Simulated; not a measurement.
Run report: EuCd2Sb2, band-structure calculation (part 2 of 2)

The same run, continued: EuCd2Sb2 (P-3m1, 5 atoms in the cell); DFT PBE, spin-orbit coupling, plane waves, PAW; cutoff 420 eV, 8×8×4 k-mesh, Gaussian smearing of 0.05 eV. The structure derives from a Materials Project entry.

Geometry of the input (Å; fractional positions):
```
4.7880  0.0000  0.0000
-2.3940  4.1466  0.0000
0.0000  0.0000  7.6237
Cd 0.6667  0.3333  0.3637
Cd 0.3333  0.6667  0.6363
Eu 0.0000  0.0000  0.0000
Sb 0.6667  0.3333  0.7583
Sb 0.3333  0.6667  0.2417
```

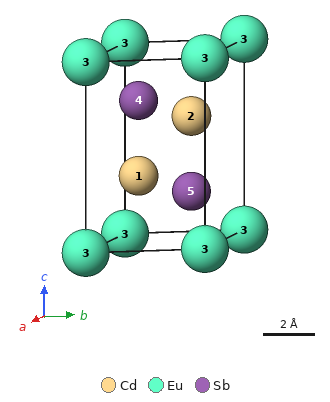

The structure as given in the input (spheres-only view of the cell of the calculation, seen slightly off an axis; atoms are numbered from 1 in the order of the input). An atom can appear more than once, as a periodic image.

What the program printed, continued:
```
SCF iter   1: F=—  HF=-38266.367144 eV  |F-HF|=—  |Δ(HF+E_count)|=         —  Δρ=2.05e-6  dr2=3.45e-9  dr2_m=4.80e-10  ethr=1.42e-6  |M|=6.93e0 ∫|m|=7.08e0 μB  |m|>n=0.0e0 m-floor=0.0e0 τ_xc=6.5e-4 mc-row=0.0e0  β_m=0.30  ⟨swp⟩=6.9  Hψ=39203  notcnv=0  defer=1
eigensolver tolerance schedule: the retry pair's looser diagonalisation over-reported the residual by 358650.52 of it (diagonalisation noise at an unbounded share of the residual, at the tolerance the schedule requests for it); recorded, not acted on — ethr = c·dr2/N_el stays at c = 1.0e-1
preconditioner: auto → Kerker (q_TF=auto, 2.488 Å⁻¹)  [metal: Δε(μ)=0.023 eV  Ē_g=12.607 eV  σ=0.050 eV  W_gap=0.25  n_scr=36 (ndim 8)  ℏωp=20.7 eV  f_vac=0.052  D(μ)=1.89/eV (n_scr^D=2)]
spin=Noncollinear: Kerker preconditioning applied to the charge; magnetization (m_x, m_y, m_z) channels mix plain (no charge-response kernel on spin).
SCF iter   2: F=—  HF=-38266.367154 eV  |F-HF|=—  |Δ(HF+E_count)|=   1.04e-5  Δρ=1.73e-6  dr2=3.45e-9  dr2_m=7.25e-10  ethr=3.97e-12  |M|=6.93e0 ∫|m|=7.08e0 μB  |m|>n=0.0e0 m-floor=0.0e0 τ_xc=6.5e-4 mc-row=0.0e0  β_m=0.30  ⟨swp⟩=15.9  Hψ=43868  notcnv=0
SCF iter   3: F=-38266.367154 eV  HF=-38266.367154 eV  |F-HF|=1.02e-10  |Δ(HF+E_count)|=  3.35e-10  Δρ=5.29e-7  dr2=2.67e-10  dr2_m=3.39e-11  ethr=3.97e-12  |M|=6.93e0 ∫|m|=7.08e0 μB  |m|>n=0.0e0 m-floor=0.0e0 τ_xc=6.5e-4 mc-row=0.0e0  ⟨swp⟩=5.1  Hψ=19335  notcnv=0
SCF 1 converged in 3 iterations: F = -38266.367154 eV  dr2 = 2.67e-10
  greatest PAW one-centre occupation: 1.000 electrons in one spin orbital (limit 2), on the Cd atom at site 1 (counted from 0), in its partial waves of l = 0
NSCF: frozen V_eff on 93 k-points
NSCF: frozen V_eff on 100 k-points
SCF converged after 3 iterations
Magnetization: |M| = 6.9293 μB,  M = (-0.0000, -0.0000, +6.9293) μB
Absolute magnetization: 7.0870 μB (∫|m|, with the PAW one-centre terms)
  site 0: m = (-0.0000, +0.0000, +0.0017) μB, |m| = 0.0017 μB  (R = 1.20 Å)
  site 1: m = (+0.0000, +0.0000, +0.0017) μB, |m| = 0.0017 μB  (R = 1.20 Å)
  site 2: m = (+0.0000, -0.0000, +6.8009) μB, |m| = 6.8009 μB  (R = 1.37 Å)
  site 3: m = (-0.0000, -0.0000, -0.0216) μB, |m| = 0.0216 μB  (R = 1.20 Å)
  site 4: m = (-0.0000, -0.0000, -0.0216) μB, |m| = 0.0216 μB  (R = 1.20 Å)
Free energy (F): -38266.367154 eV
Harris-Foulkes:  -38266.367154 eV  (|F-HF|=1.02e-10)
Internal energy: -38266.364796 eV  (E = F + TS)
E sigma→0 (E₀):  -38266.365975 eV
Entropy (-TS):   -0.002358 eV (-0.472 meV/atom)
Fermi energy:    10.626937 eV
--- Per-component energies (eV) ---
  E_band       = -1293.411424
  E_kinetic    = 1776.105794
  E_local      = -12694.767931  (includes V_loc(G=0)·N_el)
  E_nonlocal   = 1264.331157
  E_hartree    = 5747.917825
  E_xc         = -808.255901
  E_vxc        = -839.506675  (∫ρ·V_xc dr)
  E_paw        = -23725.275334  (= ΣΔE_a)
  E_vpaw       = -2295.410229  (= ΣTr[D̂ρ^β])
  E_aug_tail   = 0.000023  (compensation charges beyond the density's cutoff)
  E_ewald      = -9826.420431
  E_smearing   = -0.002358  (= −TS)
  E_closure    = 0.000000  (closes the sum)
  Σ components = -38266.367154   (vs F -38266.367154, Δ=0.00e0)
--- Forces (eV/Å), atoms counted from 1 ---
  atom   1  Cd     0.00000000    -0.00000000     0.00335722
  atom   2  Cd    -0.00000000     0.00000000    -0.00335722
  atom   3  Eu     0.00000000    -0.00000000    -0.00000000
  atom   4  Sb     0.00000000    -0.00000000    -0.00761152
  atom   5  Sb    -0.00000000     0.00000000     0.00761152
  max |Σ_I F_I| component: 1.39e-17 eV/Å
--- Stress (GPa, compression-positive) ---
       -0.009699      -0.000000       0.000000
       -0.000000      -0.009699       0.000000
        0.000000       0.000000      -0.032868
  P = ⅓ Tr σ = -0.0174 GPa (-0.174 kbar)
--- Band table (eV; the first three rows and the last of 35) ---
  k-point 0: bands = ["-92.5783", "-92.5780", "-92.5780", "-92.5778", "-57.6867", "-57.6861", "-57.6853", "-57.6847", "-51.8670", "-51.8669", "-51.8648", "-51.8648", "-51.8617", "-51.8609", "-51.8594", "-51.8585", "-30.9689", "-27.8953", "-18.9310", "-18.9310", "-18.9286", "-18.9286", "-18.9192", "-18.9187", "-18.9182", "-18.9178", "-17.6978", "-17.6972", "-17.6943", "-17.6934", "-17.6853", "-17.6846", "-17.6819", "-17.6812", "-17.6764", "-17.6761", "-17.6758", "-17.6756", "-11.9707", "-11.2795", "-8.6572", "-7.5796", "-7.0024", "-6.4468", "0.0704", "0.0842", "0.4218", "0.4303", "0.9804", "0.9817", "0.9909", "0.9919", "1.0449", "1.0455", "1.3138", "1.3173", "1.6457", "1.6459", "1.6906", "1.6920", "1.7394", "1.7394", "1.8109", "1.8125", "1.8553", "1.8576", "2.2251", "2.2430", "5.5820", "5.6596", "8.5395", "8.6421", "8.8374", "8.9673", "9.4543", "9.5478", "9.7732", "9.8760", "9.8820", "10.1379", "10.1908", "10.2411", "10.3102", "10.4271", "10.5196", "10.5581", "10.7397", "10.8529", "10.8548", "10.8961", "10.9748", "11.8163", "11.8571", "11.9807", "12.3734", "12.3806", "12.4857", "13.0183", "13.0199", "13.5325", "13.5355", "13.6813", "13.7707", "13.8698", "13.9920", "14.5496", "14.8834", "14.8864", "15.0322", "15.1046", "15.1857", "15.2056", "15.2168", "15.2789", "15.8258", "16.2771", "17.0032", "17.3338", "17.3530", "17.5425", "17.7472", "17.9021", "18.1453", "18.2965", "18.3666", "18.4027", "18.5584", "18.5852", "18.8214", "18.8791", "19.8171", "19.8861", "20.2263", "20.2714", "21.1968", "21.3030"]
  k-point 1: bands = ["-92.5783", "-92.5780", "-92.5780", "-92.5778", "-57.6867", "-57.6861", "-57.6853", "-57.6847", "-51.8670", "-51.8669", "-51.8648", "-51.8648", "-51.8617", "-51.8609", "-51.8594", "-51.8585", "-30.9689", "-27.8953", "-18.9311", "-18.9310", "-18.9287", "-18.9285", "-18.9192", "-18.9188", "-18.9181", "-18.9178", "-17.6979", "-17.6972", "-17.6943", "-17.6933", "-17.6852", "-17.6847", "-17.6818", "-17.6813", "-17.6764", "-17.6761", "-17.6758", "-17.6756", "-11.9707", "-11.2795", "-8.6572", "-7.5797", "-7.0028", "-6.4468", "0.1418", "0.1545", "0.4279", "0.4401", "0.9817", "0.9831", "0.9895", "0.9906", "1.0469", "1.0475", "1.2808", "1.2855", "1.6477", "1.6478", "1.6925", "1.6940", "1.7122", "1.7147", "1.8147", "1.8163", "1.8529", "1.8551", "2.0564", "2.0726", "6.0437", "6.1062", "8.6469", "8.7435", "8.9405", "8.9589", "9.0552", "9.1018", "9.5494", "9.6821", "9.6963", "9.9580", "10.1178", "10.1713", "10.1747", "10.1839", "10.2979", "10.3156", "10.5949", "10.6092", "10.6672", "11.4838", "11.5824", "11.9524", "12.0138", "12.4524", "12.5416", "12.5639", "12.7843", "13.2097", "13.3318", "13.4030", "13.5664", "14.0786", "14.2314", "14.2751", "14.2759", "14.2952", "14.3438", "14.8630", "14.8737", "14.9291", "15.0714", "15.1490", "15.2606", "15.3881", "16.1456", "16.1560", "16.3465", "16.4003", "16.6601", "16.8435", "16.8560", "17.1649", "17.7864", "18.0901", "18.6617", "18.8387", "18.9684", "19.1323", "19.6353", "19.6442", "19.9377", "20.1094", "20.2519", "20.2987", "21.4462", "21.5640"]
  k-point 2: bands = ["-92.5783", "-92.5780", "-92.5780", "-92.5778", "-57.6867", "-57.6861", "-57.6853", "-57.6847", "-51.8670", "-51.8669", "-51.8648", "-51.8648", "-51.8617", "-51.8609", "-51.8594", "-51.8585", "-30.9689", "-27.8953", "-18.9311", "-18.9309", "-18.9287", "-18.9285", "-18.9190", "-18.9189", "-18.9180", "-18.9179", "-17.6979", "-17.6971", "-17.6944", "-17.6932", "-17.6850", "-17.6849", "-17.6816", "-17.6815", "-17.6764", "-17.6760", "-17.6759", "-17.6756", "-11.9707", "-11.2796", "-8.6572", "-7.5799", "-7.0033", "-6.4468", "0.2237", "0.2320", "0.4398", "0.4599", "0.9836", "0.9852", "0.9874", "0.9884", "1.0510", "1.0515", "1.2227", "1.2293", "1.6504", "1.6505", "1.6656", "1.6719", "1.6946", "1.6961", "1.8205", "1.8221", "1.8505", "1.8526", "1.9303", "1.9406", "6.6931", "6.7204", "8.1230", "8.2532", "8.9367", "9.0653", "9.1723", "9.1986", "9.3065", "9.3535", "9.4818", "9.7340", "9.9668", "10.1586", "10.1763", "10.2248", "10.2854", "10.3010", "10.4492", "10.5034", "10.6032", "11.5481", "11.5839", "11.9232", "11.9698", "12.4362", "12.4954", "13.2898", "13.6523", "13.7045", "13.9292", "13.9466", "13.9981", "14.0406", "14.1286", "14.2108", "14.4392", "14.5917", "14.7289", "14.7685", "14.8102", "14.9065", "14.9765", "15.0455", "15.1771", "15.2204", "15.2982", "15.5247", "15.6819", "15.8330", "16.0909", "16.2211", "16.2874", "16.6214", "18.1825", "18.3004", "18.4148", "18.4995", "18.8775", "19.1866", "20.4045", "20.5471", "20.9058", "20.9101", "20.9384", "21.3638", "21.5493", "21.5947"]
  k-point 34: bands = ["-92.5782", "-92.5781", "-92.5779", "-92.5779", "-57.6861", "-57.6860", "-57.6855", "-57.6853", "-51.8663", "-51.8663", "-51.8659", "-51.8659", "-51.8606", "-51.8601", "-51.8598", "-51.8593", "-30.9676", "-27.8934", "-18.9308", "-18.9305", "-18.9283", "-18.9281", "-18.9190", "-18.9186", "-18.9180", "-18.9176", "-17.6968", "-17.6966", "-17.6931", "-17.6928", "-17.6854", "-17.6846", "-17.6821", "-17.6813", "-17.6757", "-17.6755", "-17.6755", "-17.6752", "-11.9913", "-11.2807", "-8.7092", "-7.6085", "-6.9820", "-6.5275", "0.3849", "0.3876", "0.5057", "0.5082", "1.0227", "1.0235", "1.0614", "1.0619", "1.2090", "1.2110", "1.4838", "1.4847", "1.7062", "1.7070", "1.7295", "1.7311", "1.7628", "1.7636", "1.7932", "1.7948", "2.3213", "2.3256", "2.4822", "2.4950", "5.6029", "5.6556", "5.6787", "5.7280", "7.3096", "7.3759", "7.6338", "7.7852", "8.5326", "8.6195", "8.8752", "8.9775", "9.9776", "10.0731", "10.1756", "10.2610", "10.3512", "10.4330", "10.5215", "11.5049", "11.7541", "11.7660", "11.9429", "12.8577", "13.0335", "13.1293", "13.2885", "13.3241", "13.6088", "13.8580", "14.1685", "14.5192", "14.5521", "14.5700", "14.6421", "14.7408", "14.8992", "14.9954", "15.0800", "15.1377", "15.2086", "15.3508", "15.4216", "15.4738", "15.8575", "16.0499", "16.2179", "16.7616", "16.9061", "17.2095", "17.2816", "17.6004", "17.7049", "17.9802", "18.2923", "18.7823", "19.6696", "19.9064", "19.9988", "20.2035", "20.9085", "20.9616", "21.0511", "21.1538", "21.5510", "21.5976", "21.6667", "21.7217"]
--- Löwdin populations: 5 sites ---
  site symbol       q [e]
     0     Cd     18.8803
     1     Cd     18.8803
     2     Eu     17.0390
     3     Sb     15.8689
     4     Sb     15.8689
  spilling = 0.005316 (of n_electrons = 87.000000)
--- Occupation matrices: 1 shell (Löwdin-built; ε = 2.00e-2, provisional) ---
  Eu2 f_4F: site group D3d (-3m)
  Eu2 f_4F spinor Tr n = 6.9073  λ = 0.001 0.003 0.003 0.003 0.006 0.006 0.006 0.957 0.965 0.981 0.993 0.994 0.994 0.997  [7× z3 0.14 E1/2u(0.71) | 7× y(3x2-y2) 0.14 E1/2u(0.71)]
  Tr n, λ and their labels are of the run-group-symmetrised matrices; stabiliser: 12 of 24 elements of G0×{1,Θ} (closed), max defect 7.6e-15 at τ = 4.2e-3
```

Key numbers:

```json
{"quantity": "outcome", "value": "converged"}
{"quantity": "space group (tolerance 0.01 Å)", "value": "P-3m1 (164)"}
{"quantity": "electrons treated", "value": "87"}
{"quantity": "free energy", "value": "−38266.3672 eV"}
{"quantity": "Fermi energy", "value": "10.627 eV"}
{"quantity": "gap on the k-point mesh", "value": "none (metallic)"}
{"quantity": "net moment of the cell", "value": "6.93 μB"}
{"quantity": "integrated absolute moment", "value": "7.09 μB"}
{"quantity": "pressure", "value": "−0.02 GPa"}
{"quantity": "largest force (length of the vector)", "value": "0.008 eV/Å"}
{"quantity": "hardware", "value": "4 threads of Arm Neoverse V2, 24 GiB of memory available, shared host"}
{"quantity": "wall time", "value": "7.4 min (CPU time 29 min)"}
{"quantity": "peak memory", "value": "3.1 GiB"}
```

The program warns: the SCF threshold is looser than advised for the printed stress.
